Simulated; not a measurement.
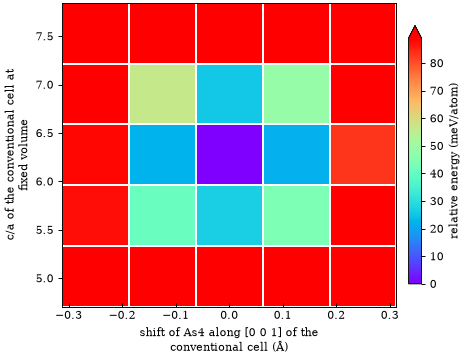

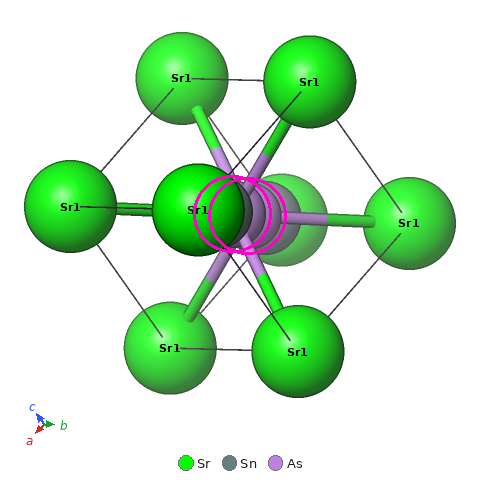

Energy landscape of SrSn2As2 (R-3m, No. 166; 5 atoms in the cell). The energy is mapped over a free internal coordinate and the cell. The first coordinate is: shift of As4 along [0 0 1] of the conventional cell, Cartesian (0 0 1), its symmetry partners moved as symmetry demands (measured in the relaxed cell); the second: c/a of the conventional cell at fixed volume. Nothing is relaxed (all other coordinates fixed). The scan uses a 5 × 5 grid. Points are written as (first, second). Energies are in meV/atom, from the lowest grid point. 5 points of the grid have a gap on the k-mesh. Computed with DFT PBEsol, scalar-relativistic, plane waves, PAW. Settings: cutoff 420 eV, k-mesh 9×9×9, gaussian smearing 0.03 eV, no spin polarisation.

The picture shows one coloured cell a grid point, one colour for all values above the top of the scale. The second picture is the structure at the lowest point

### Describe this landscape.

The lowest grid point is at (0.000 Å, 6.28). No other kind of well shows on this grid. The highest grid point, (−0.250 Å, 7.53), lies 232 meV/atom above the lowest. Round the minimum the two coordinates are weakly coupled (coupling −0.06 in units of the two stiffnesses).

Grid values (meV/atom):

| second ↓, first → | −0.250 | −0.125 | 0.000 | 0.125 | 0.250 |
| --- | --- | --- | --- | --- | --- |
| 7.53 | 232 | 134 | 93 | 114 | 192 |
| 6.90 | 140 | 56 | 26 | 49 | 123 |
| 6.28 | 88 | 22 | 0 | 22 | 83 |
| 5.65 | 88 | 41 | 27 | 44 | 89 |
| 5.02 | 145 | 114 | 106 | 119 | 152 |

The input of one point:

```yaml
crystal:
  lattice:
    - [2.1069136341, 1.2164271538, 8.8149797559]
    - [-2.1069136341, 1.2164271538, 8.8149797559]
    - [0.0, -2.4328543076, 8.8149797559]
  atoms:
    - { symbol: Sr, position: [0.0, 0.0, 0.0] }
    - { symbol: Sn, position: [0.208465384, 0.208465384, 0.208465384] }
    - { symbol: Sn, position: [0.791534616, 0.791534616, 0.791534616] }
    - { symbol: As, position: [0.4069727293, 0.4069727293, 0.4069727293] }
    - { symbol: As, position: [0.5930272707, 0.5930272707, 0.5930272707] }
basis:
  ecutwfc: 420
kpoints:
  mp_grid: { grid: [9, 9, 9] }
hamiltonian:
  xc: pbesol
scf:
  occupations: { method: gaussian, width: 0.03 }
output:
  forces: true
  stress: true
  eigenvalues: true
```

Each point was launched as `dft run input.yaml --threads 2 --pin off --max-ram 4096MiB --backend cpu --events-out ev --progress --plain --runs-dir out`. Time for the 25 points that were run: 18 min on 2 threads of Intel(R) Xeon(R) Processor @ 2.50GHz (Skylake/Cascade Lake), on a shared host.
